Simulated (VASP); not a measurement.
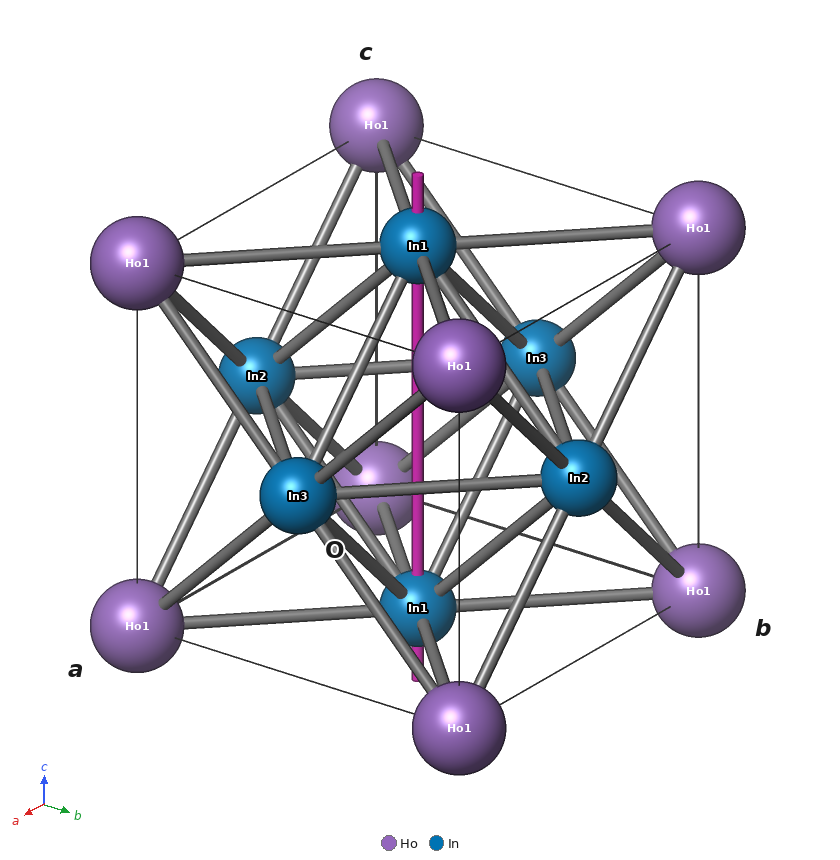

Crystal: HoIn3, an entry of the Crystallography Open Database, as set up for an electronic-structure calculation. The coloured rod is the axis of a symmetry operation of the crystal. All values are computed from the atomic coordinates in the standard setting (tolerance 0.002 Å).

a = 4.573 Å, b = 4.573 Å, c = 4.573 Å, α = 90.00°, β = 90.00°, γ = 90.00°.

```csv
atom,x,y,z
Ho1,0.0000,0.0000,0.0000
In1,0.5000,0.5000,0.0000
In2,0.5000,0.0000,0.5000
In3,0.0000,0.5000,0.5000
```

Take the operation x, y, z → −y+1, x, z.

What kind of operation is it, and where does it lie?

Answer. It is a 4-fold rotation, about the line along [0 0 1] through (1/2, 1/2, 1/2).

Onto which atom does it carry each atom (up to whole multiples of a, b and c)?

Answer. Ho1 → Ho1, In1 → In1, In2 → In3, In3 → In2.

What is the crystal's space group?

Answer. No. 221, Pm-3m.

Timing: the PBE single point behind this (4 atoms in its input) took 2.1 min on one MPI rank of Intel Xeon 6975P-C (Granite Rapids). Launch command: `mpirun -np 1 vasp_std > vasp.out`. The host was shared, so the time is rough.
